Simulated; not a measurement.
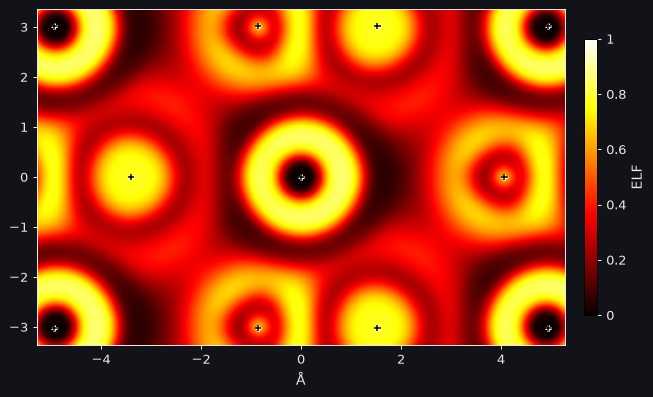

The electron localisation function on a plane through atoms (crosses mark nuclei in the plane).

Level of theory: Kohn-Sham DFT of a periodic cell, RPBE, built-in PAW.

Candidates:
A. EuZn₂Sb₂, a = 4.51 Å, b = 4.51 Å, c = 7.52 Å, α = 90.00°, β = 90.00°, γ = 120.00°. Space group P-3m1; a structure from a database of computed crystals, not necessarily the ambient phase; computed pressure about 3 GPa in this cell; no Hubbard U on the f states and no spin–orbit coupling; spin-polarised.
B. LaSi₃Rh, a = 4.27 Å, b = 4.27 Å, c = 9.87 Å, α = 90.00°, β = 90.00°, γ = 90.00°. Space group I4mm; a structure from a database of computed crystals, not necessarily the ambient phase; computed pressure about 3 GPa in this cell.

### Which candidate gave the map?

Candidate B: LaSi₃Rh on the (110) plane of the conventional cell, which holds La, Rh and Si. Si–Rh (2.39 Å): the ELF peaks at about 0.75 in the valence shell of Si, 0.8 Å from its nucleus, and is about 0.40 at the midpoint. La–Si (3.14 Å): the ELF peaks at about 0.65 in the valence shell of Si, 0.9 Å from its nucleus, and drops to about 0.15 between the two atoms.

Time and hardware: of two timed runs behind this (RPBE band structure; inputs of 5 atoms), the shorter needed 9.2 s of wall time and the longer 44 s, on 2 threads of AMD EPYC 9R45 (Zen 5) or Intel Xeon Platinum 8488C (Sapphire Rapids). The hosts were shared, and the program was a development build.
